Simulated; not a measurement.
**Geometry relaxation of GaN**

System: GaN (P6₃mc, 4 atoms in the cell).
Method: DFT PBE, scalar-relativistic, plane waves, PAW, no spin polarisation.

The structure derives from an entry of the Crystallography Open Database. It belongs to a series of runs on one base structure; here: volume × 1.06, shape and atoms relaxed.

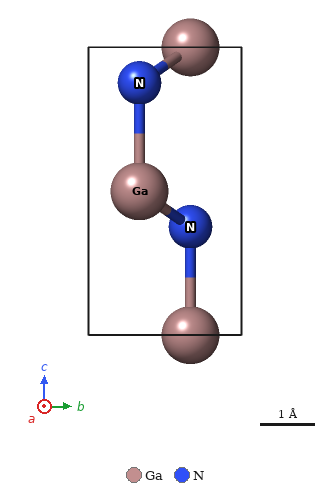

*The structure as given in the input (ball-and-stick view of the cell of the calculation, along the a axis).*

Near neighbours in the crystal (not all of them lie inside the picture): Ga has 4 N at 2.01 Å; N has 4 Ga at 2.01 Å.

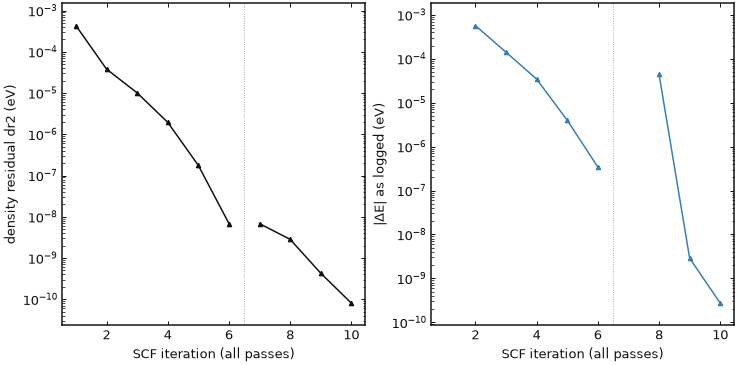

*Convergence of the self-consistent field: density residual dr2 and size of the energy change against the SCF iteration. The dotted lines part the SCF passes of the relaxation: geometry steps, rejected trials and re-solves on a re-selected basis.*

The passes take 6 and 4 iterations.

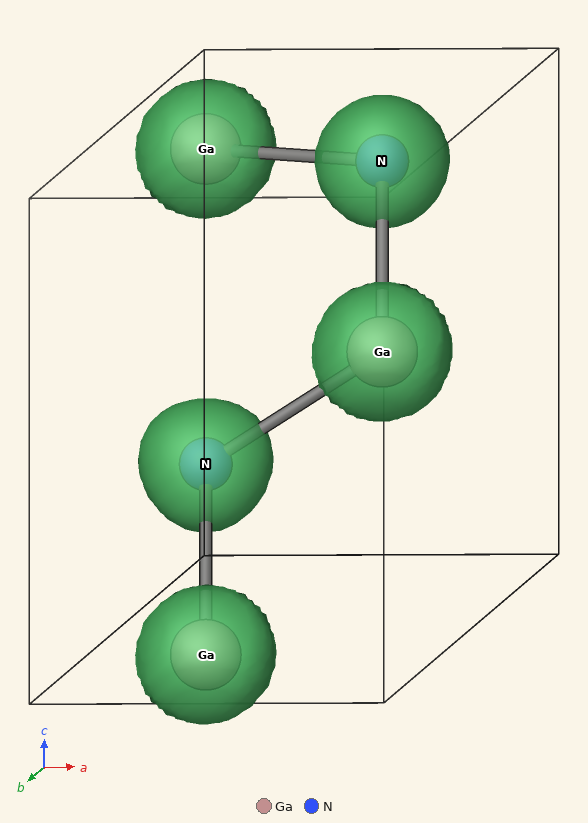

*Isosurface of the valence charge density (pseudo) at 1.5 e/Å³ (green), seen at an oblique angle. Sticks mark near contacts. The outline is the cell set on symmetry axes.*

At this value the density breaks into separate islands; it holds about 60 % of the electrons treated as valence (semicore included). It is pinched off along the Ga–N (2.01 Å) contacts. On the grid the lowest density along these lines, outside the cores, is 0.65 e/Å³ (Ga–N, 2.01 Å). In a PAW calculation such maps are meaningful between the atoms, not at the nuclei.

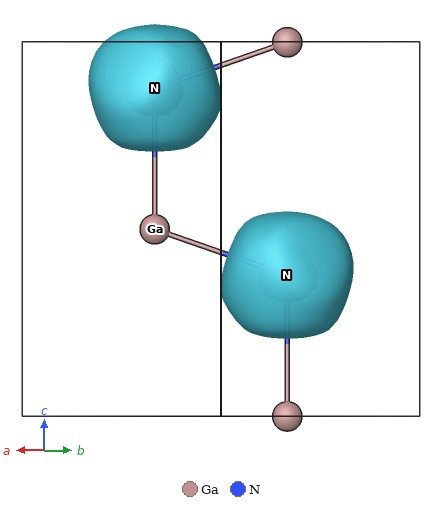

*Isosurface of the ELF at 0.65 (cyan), seen along [110]. Core shells and regions of very low density are left out. Sticks mark near contacts. The outline is the cell set on symmetry axes.*

Profiles from the grid: Ga–N (2.01 Å): the ELF is about 0.45 at the midpoint.

The input and output of the run follow.

Input:
```yaml
crystal:
  lattice:
    - [3.2815514116, 0.0, 0.0]
    - [-1.6407757058, 2.8419068863, 0.0]
    - [0.0, 0.0, 5.3458611333]
  atoms:
    - { symbol: Ga, position: [0.3333333333, 0.6666666667, -0.000868312] }
    - { symbol: Ga, position: [0.6666666667, 0.3333333333, 0.499131688] }
    - { symbol: "N", position: [0.3333333333, 0.6666666667, 0.375868312] }
    - { symbol: "N", position: [0.6666666667, 0.3333333333, 0.875868312] }
basis:
  ecutwfc: 420
kpoints:
  mp_grid: { grid: [12, 12, 6] }
hamiltonian:
  xc: pbe
scf:
  occupations: { method: gaussian, width: 0.02 }
output:
  forces: true
  stress: true
  eigenvalues: true
  write_density: true
  write_potential: true
  elf: true
  volumetric_format: npy
relax:
  adjacent_minimum: "off"
  f_tol: 0.01
  max_steps: 30
  cell: { stress_tol: 0.1, fix: [volume] }
```

Run as:
```bash
dft run input.yaml --threads 1 --pin off --max-ram 2560MiB --backend cpu --events-out ev --progress --plain --runs-dir out
```

What the program printed:
```
Engine: dft, x86_64-unknown-linux-gnu
Pseudopotentials: kind: paw
Pseudopotential: Ga, paw, valence charge 13, recommended cutoff 420 eV (normal), Ga.paw
Pseudopotential: N, paw, valence charge 5, recommended cutoff 420 eV (normal), N.paw
Functional definition: PBE
  parameter kappa = 0.804
  parameter beta = 0.06672455060314922
  exchange = pbe_x(kappa = kappa, mu = beta*pi^2/3)
  correlation = pbe_c(beta = beta)
Crystal: 4 atoms, lattice volume = 49.855 Å³
Basis set: ecut = 420 eV, 989 PW (Γ), exchange–correlation on 48×48×72 points (8 copies of the dense FFT grid, shifted against one another)
Bands: 22, of which v1, the nominal top of the filled ones, is band 18 counted from 1 (17 counted from 0)
Symmetry: 12 space group operations
Space group: P63mc (ITA 186), of the structure as read, at distance tolerance 3.7e-5 Å
k-points: 76 of 864 (time reversal used)
Non-local potential: Ga, projectors of the file, l = 0: 2, l = 1: 2, l = 2: 3, l = 3: 1
Non-local potential: N, projectors of the file, l = 0: 2, l = 1: 2, l = 2: 1
PAW form: soft (Blöchl's): semilocal exchange-correlation on the pseudo side does not see the compensation charge
PAW one-centre angular grid: Ga, 590 points (default); XC on 64 Gauss nodes
PAW one-centre angular grid: N, 110 points (default); XC on 64 Gauss nodes
Initial density: superposition of atomic densities (neutral atoms: chi_scale 0, normalization atom), corrected by the library's trained network
Initial wavefunctions: pseudopotential atomic-orbital guess
Functional: x = pbe(κ = 0.804, μ = 0.2195149727645171), c = pbe(β = 0.06672455060314922)
SCF iter   1: F=—  HF=-8335.754910 eV  |F-HF|=—  |Δ(HF+E_count)|=         —  Δρ=1.04e-3  dr2=4.32e-4  ethr=1.77e-3  ⟨swp⟩=5.5  Hψ=6882  notcnv=0
preconditioner: auto → Resta (q_TF=auto, 2.584 Å⁻¹)  ε∞=4.9  [insulator: Δε(μ)=1.316 eV  Ē_g=15.989 eV  σ=0.020 eV  W_gap=1.00  n_scr=22 (ndim 8)  ℏωp=31.6 eV  f_vac=0.014  D(μ)=0.00/eV (n_scr^D=0)  ε∞_Penn≈4.9]
SCF iter   2: F=—  HF=-8335.755477 eV  |F-HF|=—  |Δ(HF+E_count)|=   5.68e-4  Δρ=4.13e-4  dr2=3.81e-5  ethr=1.20e-6  ⟨swp⟩=2.0  Hψ=3851  notcnv=0
SCF iter   3: F=—  HF=-8335.755618 eV  |F-HF|=—  |Δ(HF+E_count)|=   1.41e-4  Δρ=1.98e-4  dr2=1.01e-5  ethr=1.06e-7  ⟨swp⟩=2.0  Hψ=2791  notcnv=0
SCF iter   4: F=—  HF=-8335.755653 eV  |F-HF|=—  |Δ(HF+E_count)|=   3.44e-5  Δρ=6.96e-5  dr2=1.95e-6  ethr=2.82e-8  ⟨swp⟩=2.0  Hψ=2999  notcnv=0
SCF iter   5: F=—  HF=-8335.755657 eV  |F-HF|=—  |Δ(HF+E_count)|=   3.98e-6  Δρ=2.56e-5  dr2=1.76e-7  ethr=5.42e-9  ⟨swp⟩=2.0  Hψ=3039  notcnv=0
SCF iter   6: F=-8335.755657 eV  HF=-8335.755657 eV  |F-HF|=4.57e-9  |Δ(HF+E_count)|=   3.44e-7  Δρ=4.13e-6  dr2=6.86e-9  ethr=2.78e-10  ⟨swp⟩=8.5  Hψ=11060  notcnv=0
SCF 1 converged in 6 iterations: F = -8335.755657 eV  dr2 = 6.86e-9
  greatest PAW one-centre occupation: 0.995 electrons in one spin orbital (limit 2), on the Ga atom at site 1 (counted from 0), in its partial waves of l = 2
relax step   1: F+E_penalty+E_count = -8335.75565706 eV  Δ(F+E_penalty+E_count) = +0.000e0 eV  max|allowed force component| = 8.925e-3 eV/Å  Δτ_max = 0.0000 Å  P = -8.811 GPa  Ω = 49.855 Å³  fix = [volume]  reactions: volume -8.811 GPa  (6 SCF iters, dr2 threshold 1.00e-7 eV, accepted)
Initial density: handed on by an earlier stage of this run
Initial wavefunctions: pseudopotential atomic-orbital guess (no wavefunctions were taken with the density)
iter 1 solved again at ethr=2.67e-8 eV; its pass at ethr=3.10e-3 eV (dr2=9.60e-6 eV) is discarded
SCF iter   1: F=—  HF=-8335.755613 eV  |F-HF|=—  |Δ(HF+E_count)|=         —  Δρ=4.15e-6  dr2=6.81e-9  ethr=2.67e-8  ⟨swp⟩=3.1  Hψ=11951  notcnv=0
preconditioner: auto → Resta (q_TF=auto, 2.584 Å⁻¹)  ε∞=4.9  [insulator: Δε(μ)=1.325 eV  Ē_g=15.994 eV  σ=0.020 eV  W_gap=1.00  n_scr=22 (ndim 8)  ℏωp=31.6 eV  f_vac=0.016  D(μ)=0.00/eV (n_scr^D=0)  ε∞_Penn≈4.9]
SCF iter   2: F=—  HF=-8335.755657 eV  |F-HF|=—  |Δ(HF+E_count)|=   4.44e-5  Δρ=2.79e-6  dr2=2.83e-9  ethr=1.89e-11  ⟨swp⟩=2.0  Hψ=3044  notcnv=0
SCF iter   3: F=—  HF=-8335.755657 eV  |F-HF|=—  |Δ(HF+E_count)|=   2.89e-9  Δρ=8.80e-7  dr2=4.28e-10  ethr=7.87e-12  ⟨swp⟩=2.1  Hψ=2891  notcnv=0
SCF iter   4: F=-8335.755657 eV  HF=-8335.755657 eV  |F-HF|=3.64e-12  |Δ(HF+E_count)|=  2.73e-10  Δρ=3.84e-7  dr2=8.03e-11  ethr=1.00e-12  ⟨swp⟩=6.0  Hψ=8567  notcnv=0
SCF 2 converged in 4 iterations: F = -8335.755657 eV  dr2 = 8.03e-11
  greatest PAW one-centre occupation: 0.995 electrons in one spin orbital (limit 2), on the Ga atom at site 0 (counted from 0), in its partial waves of l = 2
relax step   2: F+E_penalty+E_count = -8335.75565707 eV  Δ(F+E_penalty+E_count) = -2.170e-9 eV  max|allowed force component| = 8.916e-3 eV/Å  Δτ_max = 0.0000 Å  P = -8.811 GPa  Ω = 49.855 Å³  fix = [volume]  reactions: volume -8.811 GPa  stress off target by 6.03e-2 GPa on what of the cell is left free  SCF on the basis re-selected at this cell (its energy is not comparable with the rows above)  (4 SCF iters)
basis re-selected at this cell: Δ(F+E_penalty+E_count) = -2.170e-9 eV, ΔP = +0.000 GPa vs the last step (what re-selecting the basis moved, of the pressure what is left beyond the Pulay correction that the steps carried, after the strain that the cell walked since its last selection, with what the two solves' SCF thresholds leave and, on support functions, any second-order correction that the steps lacked; it is no measure of the basis error at this ecutwfc). This SCF's stress stands 6.03e-2 GPa from its target on what of the cell is left free (relax.cell.stress_tol is 1.00e-1 GPa) and its largest allowed force component is 8.92e-3 eV/Å (relax.f_tol is 1.00e-2 eV/Å): within both
SCF converged after 4 iterations
Free energy (F): -8335.755657 eV
Harris-Foulkes:  -8335.755657 eV  (|F-HF|=3.64e-12)
Internal energy: -8335.755657 eV  (E = F + TS)
E sigma→0 (E₀):  -8335.755657 eV
Fermi energy:    9.089547 eV
--- Per-component energies (eV) ---
  E_band       = -51.258005
  E_kinetic    = 487.628394
  E_local      = -4039.860730  (includes V_loc(G=0)·N_el)
  E_nonlocal   = 948.364302
  E_hartree    = 1846.832303
  E_xc         = -255.139557
  E_vxc        = -264.995340  (∫ρ·V_xc dr)
  E_paw        = -4241.123553  (= ΣΔE_a)
  E_vpaw       = -876.059216  (= ΣTr[D̂ρ^β])
  E_aug_tail   = -0.000111  (compensation charges beyond the density's cutoff)
  E_ewald      = -3082.456704
  E_smearing   = -0.000000  (= −TS)
  E_closure    = 0.000000  (closes the sum)
  Σ components = -8335.755657   (vs F -8335.755657, Δ=0.00e0)
--- Forces (eV/Å), atoms counted from 1 ---
  atom   1  Ga    -0.00000000    -0.00000000    -0.00891620
  atom   2  Ga    -0.00000000     0.00000000    -0.00891620
  atom   3  N     -0.00000000    -0.00000000     0.00891670
  atom   4  N      0.00000000     0.00000000     0.00891670
  max |Σ_I F_I| component: 9.95e-7 eV/Å
--- Stress (GPa, compression-positive) ---
       -8.841260       0.000000       0.000000
        0.000000      -8.841260       0.000000
       -0.000000      -0.000000      -8.750745
  P = ⅓ Tr σ = -8.8111 GPa (-88.111 kbar)
--- Band table (eV; the first three rows and the last of 76) ---
  k-point 0: bands = ["-6.8434", "-6.2388", "-5.0139", "-5.0013", "-5.0013", "-4.9556", "-4.9556", "-4.8135", "-4.8135", "-4.7379", "-4.7379", "-3.4620", "1.9232", "7.4996", "7.4996", "8.3965", "8.4267", "8.4267", "9.7521", "12.1238", "17.1129", "17.8308"]
  k-point 1: bands = ["-6.7783", "-6.2522", "-5.0003", "-5.0003", "-4.9851", "-4.9605", "-4.9605", "-4.8066", "-4.8066", "-4.7414", "-4.7414", "-3.6912", "2.3416", "7.5315", "7.5587", "7.5587", "8.3616", "8.3616", "10.5077", "12.1774", "16.9284", "17.8684"]
  k-point 2: bands = ["-6.6127", "-6.3060", "-4.9956", "-4.9956", "-4.9725", "-4.9725", "-4.8725", "-4.7893", "-4.7893", "-4.7519", "-4.7519", "-4.1740", "3.3860", "6.1617", "7.7221", "7.7221", "8.1854", "8.1854", "11.4919", "12.2626", "16.5501", "16.9747"]
  k-point 75: bands = ["-6.1265", "-6.1265", "-4.9071", "-4.9071", "-4.8975", "-4.8975", "-4.7949", "-4.7949", "-4.7762", "-4.7762", "-3.0522", "-3.0522", "2.6436", "2.6436", "4.6757", "4.6757", "7.1106", "7.1106", "14.2863", "14.2863", "15.5219", "15.5219"]
--- Relaxed structure (1 steps of the walk, 1 accepted, 1 SCFs on fresh bases) ---
  F+E_penalty+E_count = -8335.75565707 eV   max|allowed force component| = 8.916e-3 eV/Å   (the final SCF, on the basis selected at the relaxed cell)
  cell:  # Å, volume = 49.8548 Å³
    - [3.2815514116171562, 0.0, 0.0]
    - [-1.6407757058085781, 2.8419068862851424, 0.0]
    - [0.0, 0.0, 5.3458611333]
  atoms:
    - { symbol: Ga, position: [0.3333333333333333, 0.6666666666666666, -0.000868312] }
    - { symbol: Ga, position: [0.6666666666666666, 0.3333333333333333, 0.499131688] }
    - { symbol: N, position: [0.3333333333333333, 0.6666666666666666, 0.375868312] }
    - { symbol: N, position: [0.6666666666666666, 0.3333333333333333, 0.875868312] }
```

Trajectory as extended XYZ (Å, eV, eV/Å), 2 frames, from step=1 to step=2:
```
4
Lattice="3.2816 0.0000 0.0000 -1.6408 2.8419 0.0000 0.0000 0.0000 5.3459" Properties=species:S:1:pos:R:3:forces:R:3 step=1 energy=-8335.75566 pressure_GPa=-8.81
Ga    0.0000    1.8946   -0.0046    0.0000   0.0000  -0.0089
Ga    1.6408    0.9473    2.6683    0.0000   0.0000  -0.0089
N     0.0000    1.8946    2.0093    0.0000   0.0000   0.0089
N     1.6408    0.9473    4.6823    0.0000   0.0000   0.0089
4
Lattice="3.2816 0.0000 0.0000 -1.6408 2.8419 0.0000 0.0000 0.0000 5.3459" Properties=species:S:1:pos:R:3:forces:R:3 step=2 energy=-8335.75566 pressure_GPa=-8.81
Ga    0.0000    1.8946   -0.0046    0.0000   0.0000  -0.0089
Ga    1.6408    0.9473    2.6683    0.0000   0.0000  -0.0089
N     0.0000    1.8946    2.0093    0.0000   0.0000   0.0089
N     1.6408    0.9473    4.6823    0.0000   0.0000   0.0089
```

Summary:

- outcome: converged
- space group (tolerance 0.01 Å): P6₃mc (186)
- electrons treated: 36
- free energy: −8335.7557 eV
- Fermi energy: 9.090 eV
- gap on the k-point mesh: 1.33 eV
- pressure: −8.81 GPa
- final volume: 49.85 Å³
- largest force (length of the vector) at the end: 0.009 eV/Å
- final cell: a = 3.282 Å, b = 3.282 Å, c = 5.346 Å, α = 90.00°, β = 90.00°, γ = 120.00°
- hardware: 1 thread of AMD EPYC (Zen 5), 64 GiB of memory available, shared host
- wall time: 4.5 s
- peak memory: 0.46 GiB

Remarks:

The cell is under a tension of 8.8 GPa at this level, so it is not at its volume of zero pressure.
